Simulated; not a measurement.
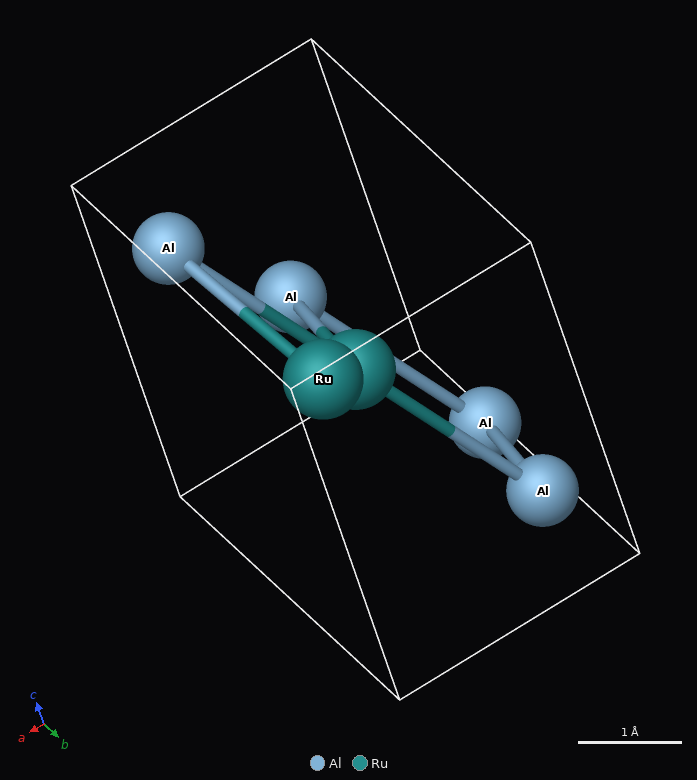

We look at a ball-and-stick model of the crystal slightly off an axis. The simulation cell is drawn as a box.

Input used:
```yaml
crystal:
  lattice:
    - [0.0, 4.0263163753, 4.4177033671]
    - [2.3690654958, 0.0, 4.4177033671]
    - [2.3690654958, 4.0263163753, 0.0]
  atoms:
    - { symbol: Al, position: [0.0790116663, 0.4209883337, 0.0790116663] }
    - { symbol: Al, position: [0.4209883337, 0.0790116663, 0.4209883337] }
    - { symbol: Al, position: [0.1709883337, 0.8290116663, 0.1709883337] }
    - { symbol: Al, position: [0.8290116663, 0.1709883337, 0.8290116663] }
    - { symbol: Ru, position: [0.75, 0.75, 0.75] }
    - { symbol: Ru, position: [0.5, 0.5, 0.5] }
basis:
  ecutwfc: 420
kpoints:
  mp_grid: { grid: [10, 10, 10] }
  band_path:
    path:
      - [[0.0, 0.0, 0.0], [0.5, 0.0, 0.5], [1.0, 0.5, 0.5], [0.5, 0.5, 0.0], [0.0, 0.0, 0.0], [0.0, 0.40844764, 0.40844764]]
      - [[1.0, 0.59155236, 0.59155236], [1.0, 0.5, 0.5]]
      - [[0.5, 0.0, 0.5], [0.5, 0.23534314, 0.73534314]]
      - [[0.5, 0.76465686, 0.26465686], [0.5, 0.5, 0.0]]
    npoints: 14
hamiltonian:
  xc: pbe
scf:
  occupations: { method: gaussian, width: 0.01 }
  n_extra_bands: 15
output:
  forces: true
  stress: true
  eigenvalues: true
  populations: true
  dos: { projected: true, de: 0.02, nscf_kmesh: { grid: [15, 15, 15] } }
  bader: true
  write_density: true
  write_potential: true
  elf: true
  volumetric_format: npy
```
Run as:
```sh
dft run input.yaml --threads 1 --pin off --max-ram 2560MiB --backend cpu --events-out ev --progress --plain --runs-dir out
```

Theory: DFT PBE, scalar-relativistic, plane waves, PAW. Numerical settings: 420 eV cutoff, k-grid 10×10×10, Gaussian smearing of 0.01 eV, no spin polarisation.

> Predict the Bader charges.

Al +1.52 e; Ru -3.05 e.

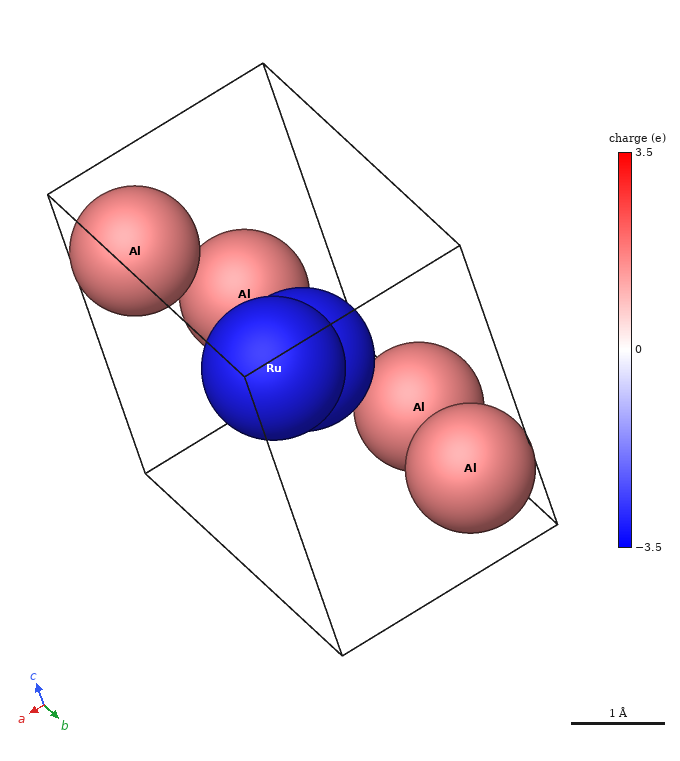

The atoms coloured by those charges.

Origin of the cell: a structure listed in the Materials Project. Earlier steps of the study may have refined or changed the cell and positions. It went into a calculation with the program.

Time and hardware: a run of the PBE single point behind this (6 atoms in its input) took 5.8 min of wall time on one thread of AMD EPYC 7571, with a peak memory of 1.1 GiB. The host was shared, and the program was a development build.
